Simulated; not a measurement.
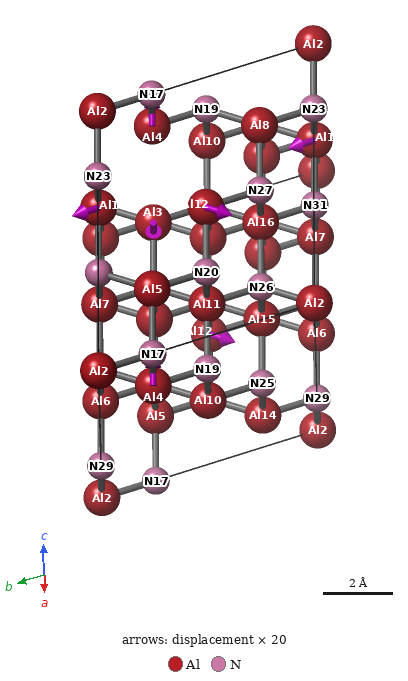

This is a relaxation of a defect cell of composition Al16N15. The starting structure is drawn; purple arrows show the displacements, magnified 20 times.

The picture is a ball-and-stick view of the cell of the calculation, seen from a free direction.

Case: N vacancy (site c), charge +0, atoms relaxed at the host's cell.

Method: DFT PBE, scalar-relativistic, plane waves, PAW.

Input file:
```yaml
crystal:
  lattice:
    - [-4.4031742015, -4.4031742015, 4.4031742015]
    - [4.4031742015, -4.4031742015, -4.4031742015]
    - [4.4031742015, 4.4031742015, 4.4031742015]
  atoms:
    - { symbol: Al, position: [0.25, 0.0, 0.75], spin: 0.25 }
    - { symbol: Al, position: [0.0, 0.0, 0.0] }
    - { symbol: Al, position: [0.5, 0.75, 0.75], spin: 0.25 }
    - { symbol: Al, position: [0.25, 0.75, 0.0], spin: 0.25 }
    - { symbol: Al, position: [0.0, 0.75, 0.25] }
    - { symbol: Al, position: [0.75, 0.0, 0.25] }
    - { symbol: Al, position: [0.5, 0.0, 0.5] }
    - { symbol: Al, position: [0.0, 0.25, 0.75] }
    - { symbol: Al, position: [0.75, 0.5, 0.75] }
    - { symbol: Al, position: [0.5, 0.5, 0.0] }
    - { symbol: Al, position: [0.25, 0.5, 0.25] }
    - { symbol: Al, position: [0.0, 0.5, 0.5], spin: 0.25 }
    - { symbol: Al, position: [0.75, 0.75, 0.5] }
    - { symbol: Al, position: [0.75, 0.25, 0.0] }
    - { symbol: Al, position: [0.5, 0.25, 0.25] }
    - { symbol: Al, position: [0.25, 0.25, 0.5] }
    - { symbol: "N", position: [0.0, 0.75, 0.0] }
    - { symbol: "N", position: [0.5, 0.5, 0.75] }
    - { symbol: "N", position: [0.25, 0.5, 0.0] }
    - { symbol: "N", position: [0.0, 0.5, 0.25] }
    - { symbol: "N", position: [0.75, 0.75, 0.25] }
    - { symbol: "N", position: [0.5, 0.75, 0.5] }
    - { symbol: "N", position: [0.0, 0.0, 0.75] }
    - { symbol: "N", position: [0.75, 0.25, 0.75] }
    - { symbol: "N", position: [0.5, 0.25, 0.0] }
    - { symbol: "N", position: [0.25, 0.25, 0.25] }
    - { symbol: "N", position: [0.0, 0.25, 0.5] }
    - { symbol: "N", position: [0.75, 0.5, 0.5] }
    - { symbol: "N", position: [0.75, 0.0, 0.0] }
    - { symbol: "N", position: [0.5, 0.0, 0.25] }
    - { symbol: "N", position: [0.25, 0.0, 0.5] }
  host:
    lattice:
      - [0.0, 2.2015871008, 2.2015871008]
      - [2.2015871008, 0.0, 2.2015871008]
      - [2.2015871008, 2.2015871008, 0.0]
    atoms:
      - { symbol: Al, position: [0.0, 0.0, 0.0] }
      - { symbol: "N", position: [0.75, 0.75, 0.75] }
basis:
  ecutwfc: 420
  xc_grid: 2
kpoints:
  mp_grid: { grid: [2, 2, 2], shift: [0.0, 0.0, 0.0] }
hamiltonian:
  xc: pbe
scf:
  occupations: { method: gaussian, width: 0.01 }
output:
  forces: true
  stress: false
  eigenvalues: true
  populations: true
  charged_corrections:
    defect_position: [0.25, 0.75, 0.75]
    epsilon: [[8.6591, 0.0, 0.0], [0.0, 8.6591, 0.0], [0.0, 0.0, 8.6591]]
  write_density: true
  write_potential: true
  elf: true
  volumetric_format: npy
magnetization:
  spin_polarized: true
relax:
  adjacent_minimum: "off"
  f_tol: 0.025
  max_steps: 45
```

Launched with:
```bash
dft run input.yaml --threads 4 --pin off --max-ram 8192MiB --backend cpu --events-out ev --progress --plain --runs-dir out
```

**Which element moves most?**

Aluminium: up to 0.047 Å, against 0.006 Å for nitrogen.

**What did the optimiser do to the structure, and how much energy did it gain?**

The largest moves, 0.047 Å, are those of Al1, Al3, Al4 and Al12. Al4 goes along +c. Largest moves by element: Al 0.047 Å, N 0.006 Å. The lattice vectors keep their values. Some distances before and after: Al12–N20 1.907 → 1.890 Å, Al10–N25 1.907 → 1.917 Å. After 3 geometry steps the energy has fallen by 78.3 meV per cell of the calculation. The largest force component goes from 0.41 to 0.0042 eV/Å.

Limits of the set-up: the k-point mesh may be coarse for a cell with partly filled bands; the periodic images lie only 7.6 Å apart, so the values are limited by the cell's size.

Run time: the PBE relaxation behind this (31 atoms in its input) took 15 s (wall time) on 4 threads of Arm Neoverse V2, with a peak memory of 0.92 GiB. The machine was shared, and the program was a development build.
